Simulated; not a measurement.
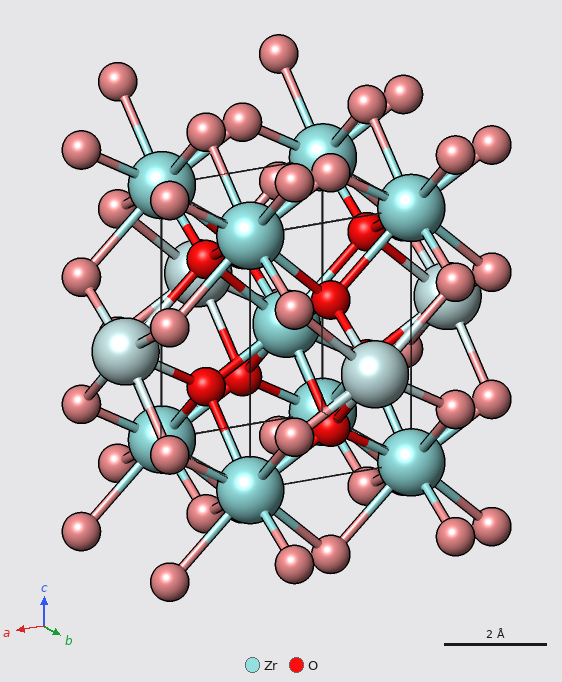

View from a general direction, drawn as a ball-and-stick model. Thin lines show the conventional unit cell, with boundary atoms drawn in all their periodic places. Every bond is drawn to its end, so some atoms lie outside the box, in fainter colours.

- The formula is ZrO2.
- The lattice is primitive tetragonal and the space group P4_2/nmc (No. 137).
- It has 6 atoms to the cell (2 Zr, 4 O).
- Each Zr is bonded to eight O in a distorted cubic arrangement at about 2.1 to 2.4 Å. Each O is bonded to four Zr in a distorted tetrahedral arrangement at about 2.1 to 2.4 Å. Some metal-metal contacts may not be counted.
- The bonds build a three-dimensional framework.

The structure was taken from a structure listed in the Materials Project. Earlier steps of the study may have refined or changed the cell and positions. The program was used for an electronic-structure calculation on it.

Timing: a run of the PBE single point behind this (24 atoms in its input) needed 1.1 s of wall time on 4 threads of Intel Xeon 6975P-C (Granite Rapids), with a peak memory of 0.94 GiB. The host was shared, so the time is rough. The program was a development build.
